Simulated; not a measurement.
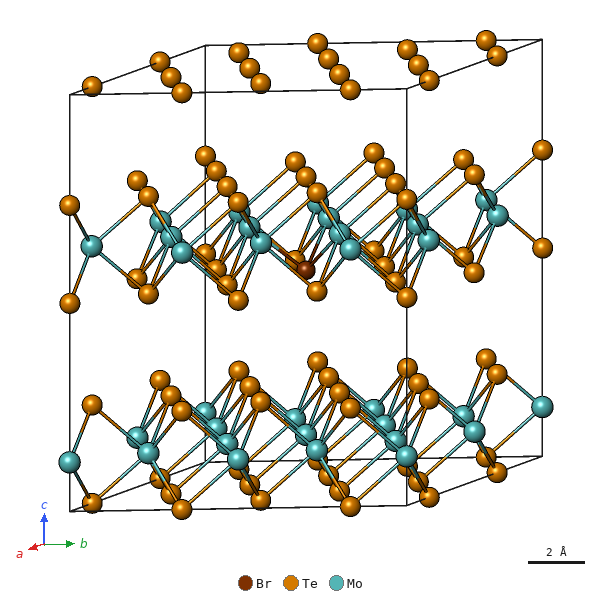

View slightly off an axis, drawn as a ball-and-stick model. Lines trace the edges of the supercell. The host is Te$_{2}$Mo, in a cell of 72 sites, and the cell is neutral.

> Spot the defect.

Bromine on a tellurium site (a substitutional impurity). It is bonded to three Mo in a trigonal pyramidal arrangement at about 2.6 Å.

Level of theory: DFT PBE, scalar-relativistic, plane waves, PAW. Settings were plane-wave cutoff 420 eV, a 2×2×2 k-point mesh, Gaussian smearing of 0.01 eV, collinear spins.

> Does the calculation give a net moment?

No net moment in this solution.

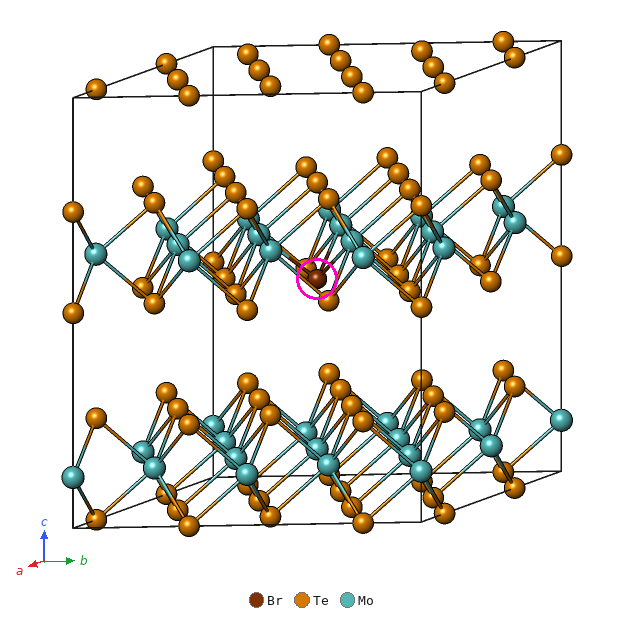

The same cell with a ring at the defect's site.

The atoms were relaxed in the host's cell with the program, DFT PBE, scalar-relativistic, plane waves, PAW.

The PBE relaxation behind this (72 atoms in its input) took 47 min on 8 threads of Intel Xeon Platinum 8488C (Sapphire Rapids), with a peak memory of 14 GiB. The machine was shared, so the time is rough. The program was a development build.
